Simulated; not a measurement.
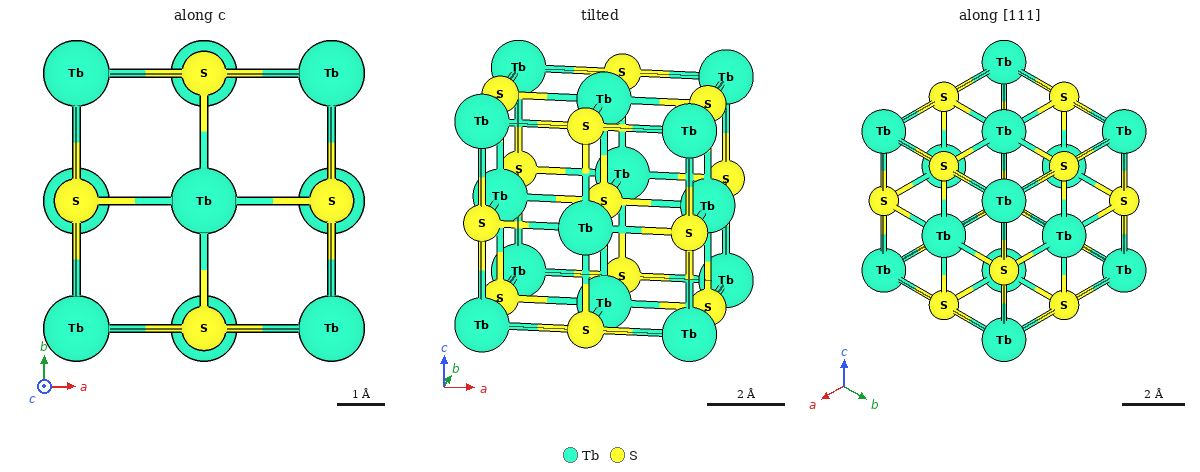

Ball-and-stick model, viewed along the c axis, slightly off an axis and along [111]. Atoms at the boundary of the conventional unit cell (the box) are drawn once for each face, edge or corner they touch.

Lattice: a = 5.52 Å, b = 5.52 Å, c = 5.52 Å, α = 90.00°, β = 90.00°, γ = 90.00°.

Bonds shown: S–Tb up to 3.48 Å (cut-off distances).

### Which compound is drawn?

TbS. The cell holds 4 Tb, 4 S, counting shared atoms by their share.

### Name the structure type.

Rock salt (NaCl type).

### Describe the environment of the S atoms.

Six Tb in an octahedral arrangement at about 2.8 Å.

### Describe the bonded network.

The bonds build a three-dimensional framework.

Origin of the cell: a structure as deposited in the Crystallography Open Database. Earlier steps of the study, as a rule a relaxation of our own, may have changed the cell and positions, so they can lie some per cent off the listed ones. It was the input of a calculation with the program.

The run behind this (4 atoms in its input) took 55 s of wall time on 2 threads of Arm Neoverse V2, with a peak memory of 0.52 GiB. The host was shared with other jobs. The program was a development build.
